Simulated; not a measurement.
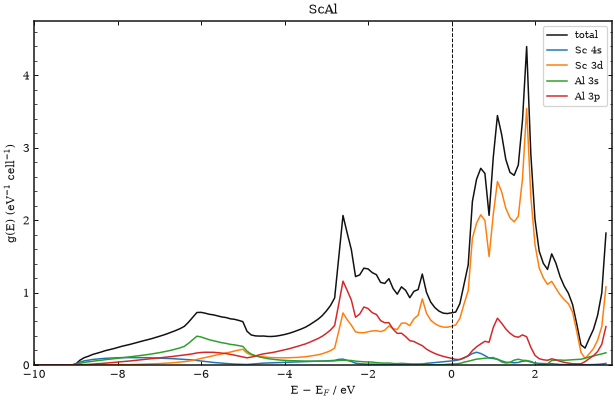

Density of states of ScAl, space group Pm-3m, 2 atoms in the cell. Method: DFT r2SCAN, scalar-relativistic, plane waves, PAW, no spin polarisation, 12×12×12 k mesh. Energies are counted from the Fermi level. The partial curves are projected on Löwdin-orthogonalised atomic shells.

It is a metal. The density of states at the Fermi level is about 0.74 per eV and cell (mean within 0.25 eV), or 0.37 per atom. By projected weight, the states within 0.3 eV of the Fermi level are Sc 3d (75 %) and Al 3p (15 %). The tallest peak in the window is at 1.8 eV; by projected weight it is Sc 3d (85 %).

The r2SCAN single point behind this (2 atoms in its input) took 16 s of wall time on one thread of Intel Xeon Platinum 8488C (Sapphire Rapids), with a peak memory of 0.49 GiB. The host was shared, and the program was a development build.
